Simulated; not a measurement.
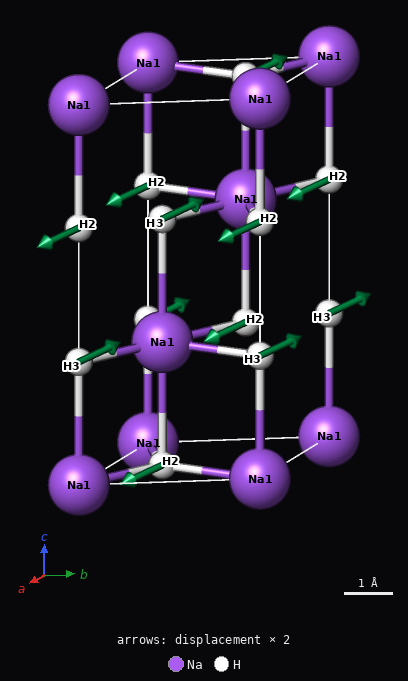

A relaxation of solid NaH2 (set up in R-3m). The starting structure is drawn; green arrows show the displacements (the part carried along by the change of the cell is left out), magnified 2 times.

Style: ball-and-stick. Shown: the conventional cell (3 times the calculation's cell), slightly off an axis. Lengths and directions refer to the drawn axes.

Case: 1 of 2 Na taken out, relaxed.

All numbers below come from DFT PBE, scalar-relativistic, plane waves, PAW.

Input
```yaml
crystal:
  lattice:
    - [2.0261035329, 3.3850003689, 3.3850003689]
    - [2.7055519509, 0.0, 2.7055519509]
    - [2.7055519509, 2.7055519509, 0.0]
  atoms:
    - { symbol: Na, position: [0.0, 0.0, 0.0] }
    - { symbol: H, position: [0.028463778, 0.6476908146, 0.6476908146] }
    - { symbol: H, position: [0.971536222, 0.3523091854, 0.3523091854] }
basis:
  ecutwfc: 420
kpoints:
  mp_grid: { grid: [14, 12, 12] }
hamiltonian:
  xc: pbe
scf:
  occupations: { method: gaussian, width: 0.1 }
output:
  forces: true
  stress: true
  eigenvalues: true
relax:
  adjacent_minimum: "off"
  f_tol: 0.025
  max_steps: 70
  cell: { stress_tol: 0.12 }
```

Command:
```bash
dft run input.yaml --threads 2 --pin off --max-ram 5120MiB --backend cpu --events-out ev --progress --plain --runs-dir out
```

**Which element moves most?**

Hydrogen: up to 0.58 Å, against 0.00 Å for sodium.

**What happened in the run?**

The largest moves relative to the cell, 0.58 Å, are those of H2 and H3. H2 goes along [2 −2 −1]. Na stays in place. The volume changes by −16.4 %, with a = b 3.826 → 4.560 Å (+19.2 %), c 8.217 → 6.855 Å (−16.6 %), α 90.0° → 108.9°, β 90.0° → 71.1°, γ 120.0° → 139.4°. Some distances before and after: Na1–H2 3.580 → 2.554 Å, Na1–Na1 3.826 → 3.166 Å, Na1–Na1 (another image) 3.519 → 2.976 Å, Na1–H2 (another image) 2.661 → 2.298 Å. Within 0.06 Å the space group is R-3m at the start and Cmmm at the end; at a tighter tolerance it can be lower. The energy falls by 153 meV per atom in 17 accepted moves (20 points after the start). The largest force component goes from 0.0089 to 0.00088 eV/Å. Pressure: −0.01 GPa at the start and 0.03 GPa at the end. The line search rejected the trial step at point 1 of the run, counted from 0. At 2 points the geometry stayed and the basis and grid were re-selected for the new cell (energy shift of 8.5 meV per atom at most each time). Cost: 96 s on 2 threads of Intel(R) Xeon(R) CPU @ 2.80GHz (Skylake/Cascade Lake) (shared host), peak memory 0.59 GiB.
